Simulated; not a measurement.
**Phonon calculation, with input and output: ZrN**

ZrN (Fm-3m, 2 atoms in the cell), computed with DFT LDA, scalar-relativistic, plane waves, PAW, no spin polarisation.

The structure derives from an entry of the Crystallography Open Database. It belongs to a series of runs on one base structure; here: zone-centre phonons at 4 GPa. Figures and captions count atoms from 1; the log counts them from 0 in places.

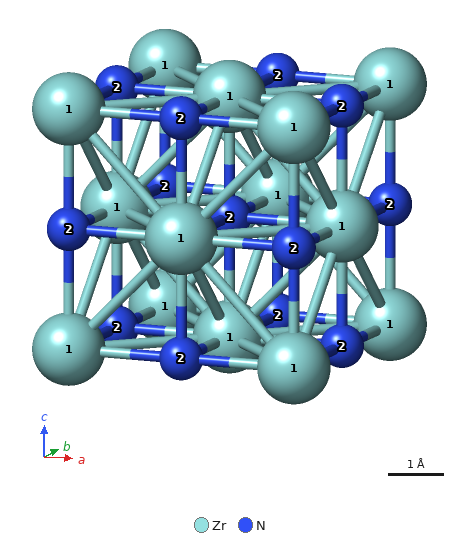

Fig. 1: The structure as given in the input (ball-and-stick view of the cell 4 times as large as that of the calculation, set on its symmetry axes, seen slightly off an axis; atoms are numbered from 1 in the order of the input).

**Results in brief**

| quantity | value |
| --- | --- |
| outcome | converged |
| space group (tolerance 0.01 Å) | Fm-3m (225) |
| electrons treated | 17 |
| free energy | −4455.3622 eV |
| Fermi energy | 18.357 eV |
| gap on the k-point mesh | none (metallic) |
| hardware | 1 thread of Intel Xeon @ 2.50GHz (Skylake/Cascade Lake), 189 GiB of memory available, shared host |
| wall time | 63 s |
| peak memory | 0.64 GiB |

**Remarks**

Results are sensitive to the k-point mesh. The cell holds an odd number of electrons but the run has no spin polarisation.

**The input**
```yaml
crystal:
  lattice:
    - [0.0, 2.2523685178, 2.2523685178]
    - [2.2523685178, 0.0, 2.2523685178]
    - [2.2523685178, 2.2523685178, 0.0]
  atoms:
    - { symbol: Zr, position: [0.0, 0.0, 0.0] }
    - { symbol: "N", position: [0.5, 0.5, 0.5] }
basis:
  ecutwfc: 420
kpoints:
  mp_grid: { grid: [16, 16, 16] }
hamiltonian:
  xc: lda
scf:
  occupations: { method: fermi_dirac, width: 0.15 }
output:
  eigenvalues: true
phonons:
  method: dfpt
  eigenvectors: true
```

Run as:
```bash
dft run input.yaml --threads 1 --pin off --max-ram 3072MiB --backend cpu --events-out ev --progress --plain --runs-dir out
```

**Output**
```
Engine: dft, x86_64-unknown-linux-gnu
Pseudopotentials: kind: paw
Pseudopotential: Zr, paw, valence charge 12, recommended cutoff 420 eV (normal), Zr.paw
Pseudopotential: N, paw, valence charge 5, recommended cutoff 420 eV (normal), N.paw
Functional definition: SPW92
  exchange = slater_x
  correlation = pw_c
Crystal: 2 atoms, lattice volume = 22.853 Å³
Basis set: ecut = 420 eV, 459 PW (Γ), exchange–correlation on 48×48×48 points (8 copies of the dense FFT grid, shifted against one another)
Bands: 13, of which v1, the nominal top of the filled ones, is band 9 counted from 1 (8 counted from 0)
Symmetry: 48 space group operations
k-points: 349 of 4096 (irreducible under 8 space group operations, time reversal used)
Non-local potential: Zr, projectors of the file, l = 0: 3, l = 1: 2, l = 2: 2, l = 3: 2
Non-local potential: N, projectors of the file, l = 0: 2, l = 1: 2, l = 2: 1
PAW form: soft (Blöchl's): semilocal exchange-correlation on the pseudo side does not see the compensation charge
PAW frozen core: Zr, regenerated for the run's functional, and the local potential with it (the file was generated under x = pbe(κ = 0.804, μ = 0.2195149727645171), c = pbe(β = 0.06672455060314922))
PAW frozen core: N, regenerated for the run's functional, and the local potential with it (the file was generated under x = pbe(κ = 0.804, μ = 0.2195149727645171), c = pbe(β = 0.06672455060314922))
PAW one-centre angular grid: Zr, 590 points (default); XC on 64 Gauss nodes
PAW one-centre angular grid: N, 110 points (default); XC on 64 Gauss nodes
Initial density: superposition of atomic densities (neutral atoms: chi_scale 0, normalization atom), corrected by the library's trained network
Initial wavefunctions: pseudopotential atomic-orbital guess
Functional: x = slater, c = lda
SCF iter   1: F=—  HF=-4455.366113 eV  |F-HF|=—  |Δ(HF+E_count)|=         —  Δρ=8.90e-3  dr2=1.73e-2  ethr=1.77e-3  ⟨swp⟩=5.0  Hψ=21977  notcnv=0
preconditioner: auto → none  [metal: Δε(μ)=0.015 eV  Ē_g=19.090 eV  σ=0.150 eV  W_gap=0.03  n_scr=8 (ndim 8)  ℏωp=30.1 eV  f_vac=0.000  D(μ)=0.61/eV (n_scr^D=0)  sad-step TF]
SCF iter   2: F=—  HF=-4455.363856 eV  |F-HF|=—  |Δ(HF+E_count)|=   2.26e-3  Δρ=5.62e-3  dr2=7.76e-3  ethr=1.02e-4  ⟨swp⟩=1.0  Hψ=7329  notcnv=0
SCF iter   3: F=—  HF=-4455.362183 eV  |F-HF|=—  |Δ(HF+E_count)|=   1.67e-3  Δρ=8.05e-4  dr2=6.45e-5  ethr=4.56e-5  ⟨swp⟩=2.2  Hψ=5618  notcnv=0
SCF iter   4: F=—  HF=-4455.362155 eV  |F-HF|=—  |Δ(HF+E_count)|=   2.77e-5  Δρ=1.28e-4  dr2=2.91e-6  ethr=3.79e-7  ⟨swp⟩=2.2  Hψ=7540  notcnv=0
SCF iter   5: F=—  HF=-4455.362154 eV  |F-HF|=—  |Δ(HF+E_count)|=   1.41e-6  Δρ=2.30e-5  dr2=6.84e-8  ethr=1.71e-8  ⟨swp⟩=2.9  Hψ=7917  notcnv=0
SCF iter   6: F=—  HF=-4455.362154 eV  |F-HF|=—  |Δ(HF+E_count)|=   3.94e-7  Δρ=1.64e-6  dr2=1.56e-10  ethr=4.02e-10  ⟨swp⟩=2.2  Hψ=7366  notcnv=0
SCF iter   7: F=-4455.362154 eV  HF=-4455.362154 eV  |F-HF|=1.82e-12  |Δ(HF+E_count)|=  4.55e-11  Δρ=1.05e-7  dr2=1.16e-12  ethr=1.00e-12  ⟨swp⟩=5.9  Hψ=18971  notcnv=0
the search or the solves at the SCF's close seem to have found levels that the self-consistency loop had missed (the run counts 1). By its estimate they hold under 1e-12 electrons; where the run keeps them, the occupations were computed again with them
SCF 1 converged in 7 iterations: F = -4455.362154 eV  dr2 = 1.16e-12
  greatest PAW one-centre occupation: 0.997 electrons in one spin orbital (limit 2), on the Zr atom at site 0 (counted from 0), in its partial waves of l = 0
DFPT response loops at Γ: preconditioner auto → Kerker (q_TF=auto, 2.597 Å⁻¹) (partly filled bands, converged f_vac=0.000); β = 1.00, the filter's whole step (`scf.mixing.beta` (0.50) is not read by the response loops under this deck's `scf.mixing.preconditioner`; to damp them name `kerker` or `kerker_dos`, under which they read `scf.mixing.beta`, and type it under 1.00, their step now; both keys bind the ground state too); Broyden in place of MSR1
SCF converged after 7 iterations
Free energy (F): -4455.362154 eV
Harris-Foulkes:  -4455.362154 eV  (|F-HF|=1.82e-12)
Internal energy: -4455.317090 eV  (E = F + TS)
E sigma→0 (E₀):  -4455.339622 eV
Entropy (-TS):   -0.045064 eV (-22.532 meV/atom)
Fermi energy:    18.356532 eV
--- Per-component energies (eV) ---
  E_band       = -12.942031
  E_kinetic    = 471.110290
  E_local      = -597.347747  (includes V_loc(G=0)·N_el)
  E_nonlocal   = 128.844755
  E_hartree    = 179.273224
  E_xc         = -223.511215
  E_vxc        = -271.273866  (∫ρ·V_xc dr)
  E_paw        = -2966.720865  (= ΣΔE_a)
  E_vpaw       = -102.822041  (= ΣTr[D̂ρ^β])
  E_aug_tail   = 0.000110  (compensation charges beyond the density's cutoff)
  E_ewald      = -1447.416087
  E_core_change = 0.450445  (= ΣΔE_core)
  E_smearing   = -0.045064  (= −TS)
  E_closure    = 0.000000  (closes the sum)
  Σ components = -4455.362154   (vs F -4455.362154, Δ=0.00e0)
--- Band table (eV; the first three rows and the last of 349) ---
  k-point 0: bands = ["-30.9178", "-8.5242", "-8.5242", "-8.5242", "2.0804", "15.6567", "15.6567", "15.6567", "17.9111", "17.9111", "17.9111", "20.0458", "20.0458"]
  k-point 1: bands = ["-30.9110", "-8.5861", "-8.5284", "-8.5284", "2.1739", "15.3001", "15.4007", "15.4007", "18.0423", "18.0423", "18.0483", "20.3660", "20.3660"]
  k-point 2: bands = ["-30.8915", "-8.7580", "-8.5405", "-8.5405", "2.4383", "14.4876", "14.8244", "14.8244", "18.3112", "18.3791", "18.3791", "21.1795", "21.1795"]
  k-point 348: bands = ["-30.6758", "-9.3141", "-9.3141", "-9.0414", "3.3008", "12.7243", "13.5922", "13.5922", "19.4440", "19.4440", "23.3007", "23.5307", "24.7433"]
--- Phonons (Γ-DFPT): 2 representative perturbations + reference, on 349 of 4096 k-points (Σ response iterations 6) ---
  k mesh reduced under 8 symmetry operations, with k and −k counted as one. Each operation leaves every solved perturbation unchanged. A smaller set is not used because it would not reduce the number of displacements times k-points to solve
  ASR residual: 5.782e-4 → 0.000e0 eV/Å²; symmetrization residual: 9.038e-7 eV/Å²
  ASR residual per site (eV/Å²): 5.78e-4 1.04e-4
  Γ frequencies (cm⁻¹): 0.00 0.00 0.00 525.10 525.10 525.10
  non-analytic LO–TO correction: not included (Born effective charges unavailable; polar crystals: no LO–TO splitting at Γ)
```

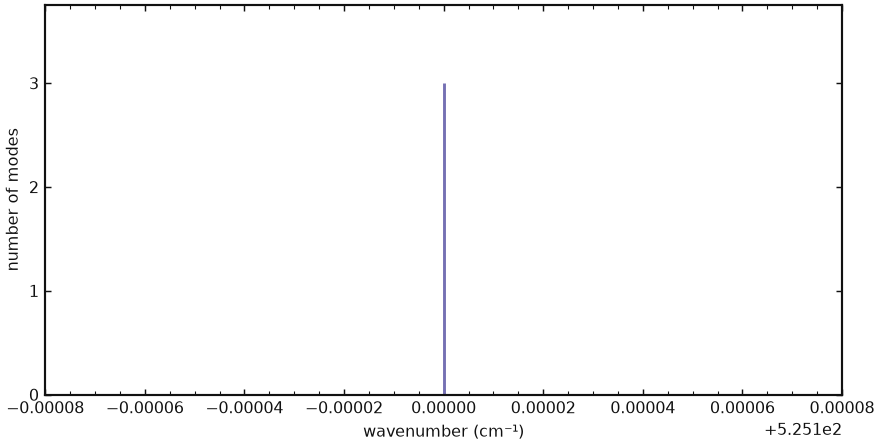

Fig. 2: Optical phonons at the zone centre (no LO–TO term); neighbouring modes closer than 3 cm⁻¹ are counted in one stick. 3 modes from 525 to 525 cm⁻¹, none imaginary.

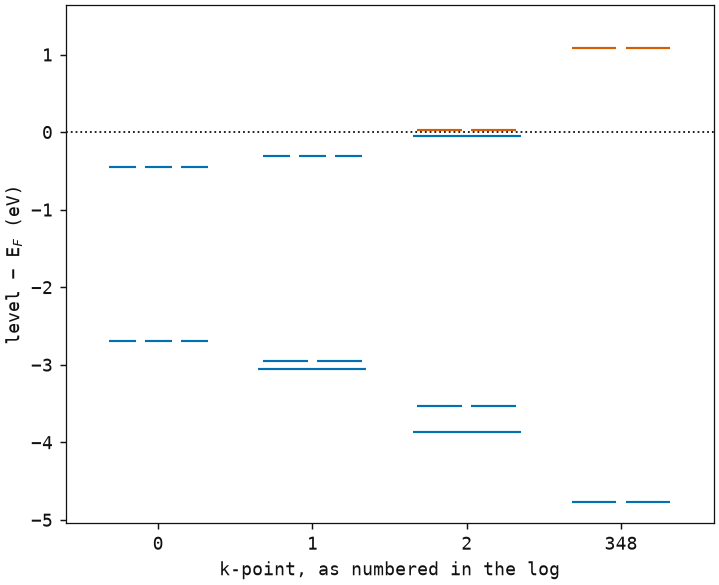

Fig. 3: Kohn–Sham levels near the Fermi level (dotted) at the few k-points that the log prints; levels within 0.02 eV of each other stand side by side. The system is metallic on the full mesh.
